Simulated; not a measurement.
## Electronic structure of C₆N (slab) in real space

The calculation's input:

```
crystal:
  lattice:
    - [2.4656258796, 0.0, 0.0]
    - [-1.2328129398, 2.1341717713, 0.0]
    - [0.0, 0.0, 25.7842703304]
  atoms:
    - { symbol: C, position: [0.6666996624, 0.3333993247, 0.3296583495] }
    - { symbol: C, position: [0.3333003376, 0.6666006753, 0.3296583495] }
    - { symbol: C, position: [0.1666996624, 0.3333993247, 0.4612166648] }
    - { symbol: C, position: [0.8333003376, 0.6666006753, 0.4612166648] }
    - { symbol: C, position: [0.6666996624, 0.3333993247, 0.59277498] }
    - { symbol: C, position: [0.3333003376, 0.6666006753, 0.59277498] }
    - { symbol: "N", position: [1.0, 1.0, 0.6075126474], spin: 3.0 }
basis:
  ecutwfc: 420
kpoints:
  mp_grid: { grid: [12, 12, 1] }
hamiltonian:
  xc: pbe
  dispersion: d3bj
scf:
  occupations: { method: gaussian, width: 0.05 }
output:
  forces: true
  eigenvalues: true
  populations: true
  write_density: true
  write_potential: true
  elf: true
  volumetric_format: npy
magnetization:
  spin_polarized: true
relax:
  adjacent_minimum: "off"
  f_tol: 0.03
  max_steps: 70
  constraints: [{ sites: [0, 1] }]
efield:
  axis: 3
  dipole_correction: true
  ramp_width: 0.04
```

Launched as:

```sh
dft run input.yaml --threads 1 --pin off --max-ram 2560MiB --backend cpu --events-out ev --progress --plain --runs-dir out
```

The fields are those of the relaxed geometry.

The SCF solution may not be the lowest one; the program warned that a starting moment wasn't kept; spin-polarised.

Theory: DFT PBE+D3(BJ), scalar-relativistic, plane waves, PAW.

The density is the valence pseudo-density of a PAW calculation; it isn't the true density close to the nuclei.

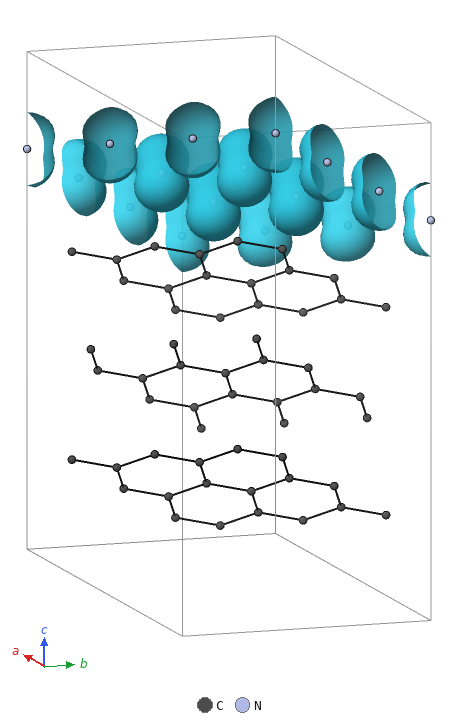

Figure 1. Isosurface of the spin density (up minus down) at −0.06 e/Å³ (cyan), seen at an oblique angle. Sticks mark near contacts.

### Which atoms carry the moments, and with what signs?

The largest spin moments sit on N: −1.1 μB in one cell of 7 atoms: a single local moment. The cell of the calculation (7 atoms) carries 1.2 μB of net spin moment.

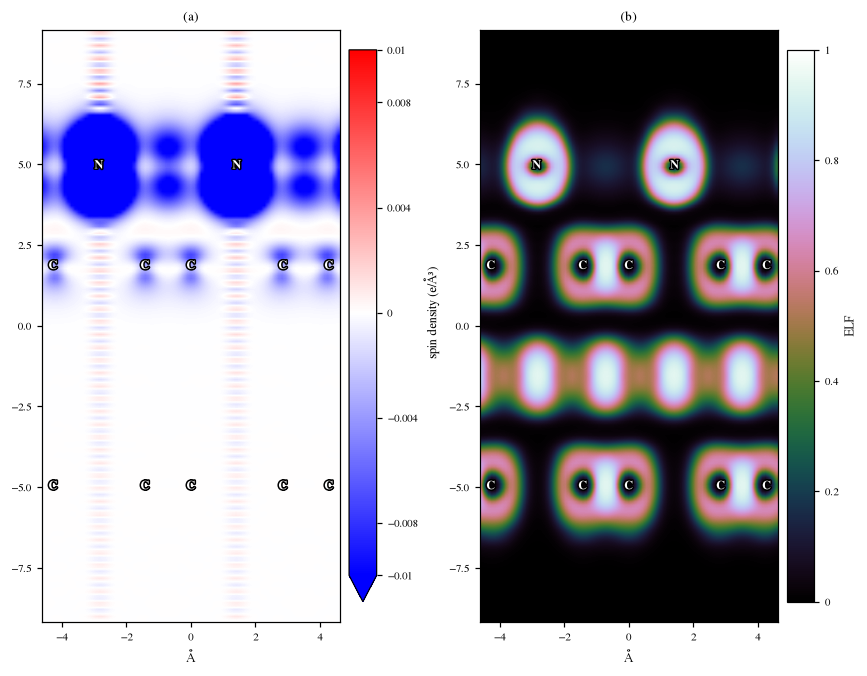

Figure 2. (a) magnetisation density (up minus down); (b) ELF on the (110) plane of the calculation cell, a cut from vacuum to vacuum.

### Interpret the plot.

The section cuts through C and N sites. Atoms just off the plane (C, 0.6 Å away) can leave unmarked features too. C–C (1.42 Å): the ELF peaks at about 0.95 between the atoms.

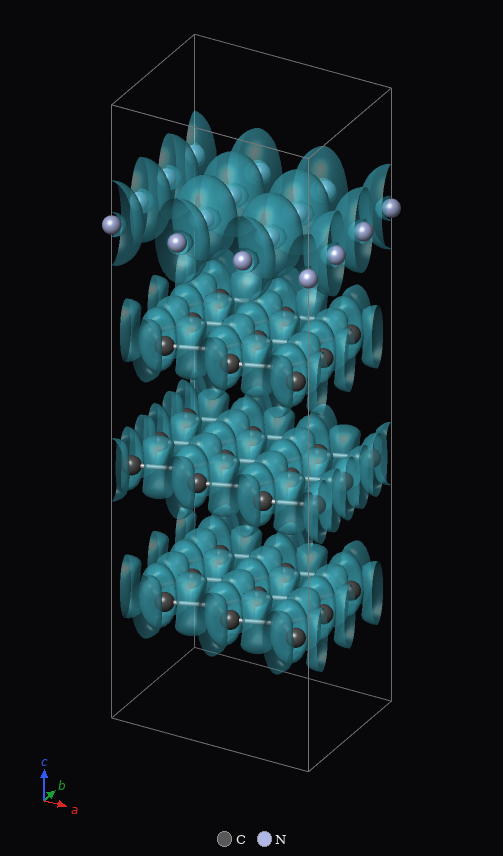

Figure 3. Isosurface of the electron localisation function at 0.7 (cyan), seen slightly off an axis. Only the valence region is drawn (cores and ρ < 0.01 e/Å³ removed). Sticks mark near contacts.

### What do the ELF domains correspond to?

The surface consists of nine regions between bonded C–C atoms and one region wrapped around N (its valence shell), counted in one cell of 7 atoms. Counts are for one cell; the picture repeats the cell along the surface. Along the contacts the grid gives the following. C–C (1.42 Å): the ELF peaks at about 0.95 between the atoms. N–N (2.46 Å): the ELF peaks at about 0.80 in the valence shell of N, 0.6 Å from its nucleus, and drops to about 0.15 between the two atoms.

Time and hardware: the PBE+D3(BJ) relaxation behind this (7 atoms in its input) took 11 min of wall time on one thread of Intel Xeon Platinum 8488C (Sapphire Rapids), with a peak memory of 0.56 GiB. The host was shared with other jobs. The program was a development build.
